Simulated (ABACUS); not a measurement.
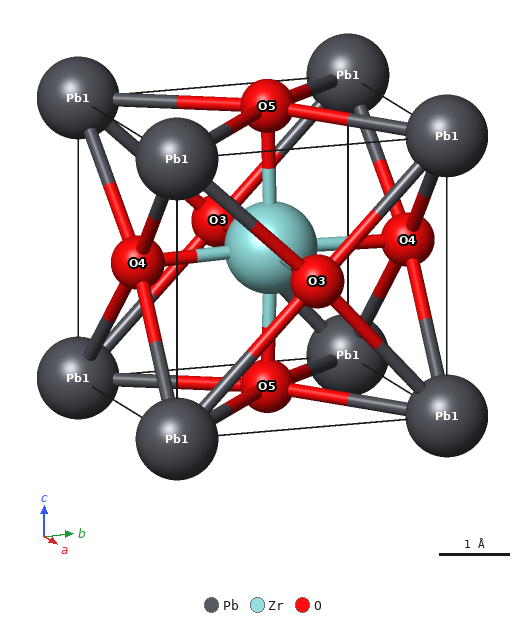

Figure 1. The input geometry (ball-and-stick view of the cell of the calculation, seen slightly off an axis; atoms are numbered from 1 in the order of the input). An atom can appear more than once, as a periodic image.

## ZrPbO$_{3}$: band-structure run (part 1 of 2)

ZrPbO$_{3}$ (Amm2, 5 atoms in the cell), computed with Kohn-Sham DFT of a periodic cell, r2SCAN, SG15 ONCV 1.2 PBE, no spin polarisation (ABACUS 3.10.1).

The structure derives from an entry of the Crystallography Open Database. It belongs to a series of runs on one base structure; here: bands on the converged density.

Output:
```
ABACUS v3.10.1

               Atomic-orbital Based Ab-initio Computation at UStc

 ------------------------------------------------------------------------------------

 READING GENERAL INFORMATION
                           global_out_dir = OUT.ZrPbO3/
                           global_in_card = INPUT
                               pseudo_dir = ./
                              orbital_dir =
                                    DSIZE = 4
                                    GSIZE = 1

 READING UNITCELL INFORMATION
                                    ntype = 3
                  lattice constant (Bohr) = 1.88973
              lattice constant (Angstrom) = 1

 READING ATOM TYPE 1
                               atom label = Pb
                      L=0, number of zeta = 1
                      L=1, number of zeta = 1
                      L=2, number of zeta = 1
             number of atom for this type = 1

 READING ATOM TYPE 2
                               atom label = Zr
                      L=0, number of zeta = 1
                      L=1, number of zeta = 1
                      L=2, number of zeta = 1
             number of atom for this type = 1

 READING ATOM TYPE 3
                               atom label = O
                      L=0, number of zeta = 1
                      L=1, number of zeta = 1
                      L=2, number of zeta = 1
             number of atom for this type = 3

                        TOTAL ATOM NUMBER = 5
DIRECT COORDINATES
    atom                   x                   y                   z     mag                  vx                  vy                  vz
taud_Pb1            0.0000000000        0.0000000000        0.0000000000  0.0000        0.0000000000        0.0000000000        0.0000000000
taud_Zr1            0.5000000000        0.5310000000        0.5310000000  0.0000        0.0000000000        0.0000000000        0.0000000000
taud_O1            0.0000000000        0.5200000000        0.5200000000  0.0000        0.0000000000        0.0000000000        0.0000000000
taud_O2            0.5000000000        0.0380000000        0.5180000000  0.0000        0.0000000000        0.0000000000        0.0000000000
taud_O3            0.5000000000        0.5180000000        0.0380000000  0.0000        0.0000000000        0.0000000000        0.0000000000

                          Volume (Bohr^3) = 484.489
                             Volume (A^3) = 71.7937

 Lattice vectors: (Cartesian coordinate: in unit of a_0)
               +4.134                  +0                  +0
                   +0              +2.945             +2.9485
                   +0              -2.945             +2.9485
 Reciprocal vectors: (Cartesian coordinate: in unit of 2 pi/a_0)
            +0.241896                  -0                  -0
                   -0           +0.169779           +0.169578
                   +0           -0.169779           +0.169578
 The esolver type has been set to : ksdft_pw

                PAO radial cut off (Bohr) = 7

 Read in pseudopotential file is Pb_ONCV_PBE-1.2.upf
                     pseudopotential type = NC
          exchange-correlation functional = PBE
                 nonlocal core correction = 0
                        valence electrons = 14
                                     lmax = 3
                           number of zeta = 0
                     number of projectors = 8
                           L of projector = 0
                           L of projector = 0
                           L of projector = 1
                           L of projector = 1
                           L of projector = 2
                           L of projector = 2
                           L of projector = 3
                           L of projector = 3
 XC functional updated to : MGGA_X_R2SCAN+MGGA_C_R2SCAN
          exchange-correlation functional = MGGA_X_R2SCAN+MGGA_C_R2SCAN
                PAO radial cut off (Bohr) = 7

 Read in pseudopotential file is Zr_ONCV_PBE-1.2.upf
                     pseudopotential type = NC
          exchange-correlation functional = PBE
                 nonlocal core correction = 0
                        valence electrons = 12
                                     lmax = 2
                           number of zeta = 0
                     number of projectors = 6
                           L of projector = 0
                           L of projector = 0
                           L of projector = 1
                           L of projector = 1
                           L of projector = 2
                           L of projector = 2
 XC functional updated to : MGGA_X_R2SCAN+MGGA_C_R2SCAN
          exchange-correlation functional = MGGA_X_R2SCAN+MGGA_C_R2SCAN
                PAO radial cut off (Bohr) = 7

 Read in pseudopotential file is O_ONCV_PBE-1.2.upf
                     pseudopotential type = NC
          exchange-correlation functional = PBE
                 nonlocal core correction = 0
                        valence electrons = 6
                                     lmax = 1
                           number of zeta = 0
                     number of projectors = 4
                           L of projector = 0
                           L of projector = 0
                           L of projector = 1
                           L of projector = 1
 XC functional updated to : MGGA_X_R2SCAN+MGGA_C_R2SCAN
          exchange-correlation functional = MGGA_X_R2SCAN+MGGA_C_R2SCAN
     initial pseudo atomic orbital number = 0

 SETUP THE ELECTRONS NUMBER
            electron number of element Pb = 14
      total electron number of element Pb = 14
            electron number of element Zr = 12
      total electron number of element Zr = 12
             electron number of element O = 6
       total electron number of element O = 18
            AUTOSET number of electrons:  = 44
                           occupied bands = 22
                                   NBANDS = 33
                                   NLOCAL = 45

%%%%%%%%%%%%%%%%%%%%%%%%%%%%%%%%%%%%%%%%%%%%%%%%%%%%%%%%%%%%%%%%%%%%%%%%%%%%%%%%%%%%%%%%%%%%%%%%%%%%%%%%%%
 Warning: the number of valence electrons in pseudopotential > 4 for Pb: [Xe] 4f14 5d10 6s2 6p2
 Warning: the number of valence electrons in pseudopotential > 4 for Zr: [Kr] 4d2 5s2
 Pseudopotentials with additional electrons can yield (more) accurate outcomes, but may be less efficient.
 If you're confident that your chosen pseudopotential is appropriate, you can safely ignore this warning.
%%%%%%%%%%%%%%%%%%%%%%%%%%%%%%%%%%%%%%%%%%%%%%%%%%%%%%%%%%%%%%%%%%%%%%%%%%%%%%%%%%%%%%%%%%%%%%%%%%%%%%%%%%

 SETUP THE PLANE WAVE BASIS
 energy cutoff for charge/potential (unit:Ry) = 388
            fft grid for charge/potential = [ 50, 50, 50 ]
                        fft grid division = [ 1, 1, 1 ]
        big fft grid for charge/potential = [ 50, 50, 50 ]
                                     nbxx = 125000
                                     nrxx = 125000

 SETUP PLANE WAVES FOR CHARGE/POTENTIAL
                    number of plane waves = 62489
                         number of sticks = 1893

 PARALLEL PW FOR CHARGE/POTENTIAL
     PROC   COLUMNS(POT)             PW
        1           1893          62489
 --------------- sum -------------------
        1           1893          62489
                            number of |g| = 8401
                                  max |g| = 35.0965
                                  min |g| = 0

----------- Double Check Mixing Parameters Begin ------------
mixing_type: broyden
mixing_beta: 0.7
mixing_gg0: 1
mixing_gg0_min: 0.1
mixing_ndim: 8
----------- Double Check Mixing Parameters End ------------

 SETUP K-POINTS
                                    nspin = 1
                                   nkstot = 74
K-POINTS DIRECT COORDINATES
 KPOINTS    DIRECT_X    DIRECT_Y    DIRECT_Z  WEIGHT
       1  0.00000000  0.00000000  0.00000000  1.0000
       2  0.00000000  0.08323447 -0.08323447  1.0000
       3  0.00000000  0.16646894 -0.16646894  1.0000
       4  0.00000000  0.24970342 -0.24970342  1.0000
       5  0.00000000  0.33293789 -0.33293789  1.0000
       6  0.00000000  0.41617236 -0.41617236  1.0000
       7  0.00000000  0.49940683 -0.49940683  1.0000
       8  0.00000000  0.41617236 -0.49950569  1.0000
       9  0.00000000  0.33293789 -0.49960455  1.0000
      10  0.00000000  0.24970342 -0.49970342  1.0000
      11  0.00000000  0.16646894 -0.49980228  1.0000
      12  0.00000000  0.08323447 -0.49990114  1.0000
      13  0.00000000  0.00000000 -0.50000000  1.0000
      14 -0.08333333  0.00000000 -0.50000000  1.0000
      15 -0.16666667  0.00000000 -0.50000000  1.0000
      16 -0.25000000  0.00000000 -0.50000000  1.0000
      17 -0.33333333  0.00000000 -0.50000000  1.0000
      18 -0.41666667  0.00000000 -0.50000000  1.0000
      19 -0.50000000  0.00000000 -0.50000000  1.0000
      20 -0.50000000  0.08323447 -0.49990114  1.0000
      21 -0.50000000  0.16646894 -0.49980228  1.0000
      22 -0.50000000  0.24970342 -0.49970342  1.0000
      23 -0.50000000  0.33293789 -0.49960455  1.0000
      24 -0.50000000  0.41617236 -0.49950569  1.0000
      25 -0.50000000  0.49940683 -0.49940683  1.0000
      26 -0.50000000  0.41617236 -0.41617236  1.0000
      27 -0.50000000  0.33293789 -0.33293789  1.0000
      28 -0.50000000  0.24970342 -0.24970342  1.0000
      29 -0.50000000  0.16646894 -0.16646894  1.0000
      30 -0.50000000  0.08323447 -0.08323447  1.0000
[... 44 further k points ...]

           k-point number in this process = 19
       minimum distributed K point number = 18

[... K-POINTS CARTESIAN COORDINATES: 19 rows ...]

[... K-POINTS DIRECT COORDINATES: 19 rows ...]

 SETUP PLANE WAVES FOR WAVE FUNCTIONS
     energy cutoff for wavefunc (unit:Ry) = 97
              fft grid for wave functions = [ 50, 50, 50 ]
                    number of plane waves = 9201
                         number of sticks = 527

 PARALLEL PW FOR WAVE FUNCTIONS
     PROC   COLUMNS(POT)             PW
        1            527           9201
 --------------- sum -------------------
        1            527           9201

 SETUP NONLOCAL PSEUDOPOTENTIALS IN PLANE WAVE BASIS
 Pb non-local projectors:
 projector 1 L=0
 projector 2 L=0
 projector 3 L=1
 projector 4 L=1
 projector 5 L=2
 projector 6 L=2
 projector 7 L=3
 projector 8 L=3
 Zr non-local projectors:
 projector 1 L=0
 projector 2 L=0
 projector 3 L=1
 projector 4 L=1
 projector 5 L=2
 projector 6 L=2
 O non-local projectors:
 projector 1 L=0
 projector 2 L=0
 projector 3 L=1
 projector 4 L=1
      TOTAL NUMBER OF NONLOCAL PROJECTORS = 74

 Init Non-Local PseudoPotential table :
 Init Non-Local-Pseudopotential done.

                                     npwx = 7849

 -------------------------------------------
 NONSELF-CONSISTENT
 -------------------------------------------
                                 init_chg = file
 try to read charge from file
 Read in the charge density: OUT.ZrPbO3//ZrPbO3-CHARGE-DENSITY.restart
 try to read kinetic energy density from file
 Read in the kinetic energy density: OUT.ZrPbO3//ZrPbO3-TAU-DENSITY.restart

 PW ALGORITHM --------------- ION=   1  ELEC=   1--------------------------------

 k(1/74) Iter steps (avg)=13 threshold=1e-07
```

Cost: the ABACUS run behind this (5 atoms in its input, one SCF iteration) took 74 s (wall time) on 4 MPI ranks of Intel Xeon 6975P-C (Granite Rapids). Command: `OMP_NUM_THREADS=1 mpirun -np 4 abacus > log`. The host was shared with other jobs, which can slow a run.
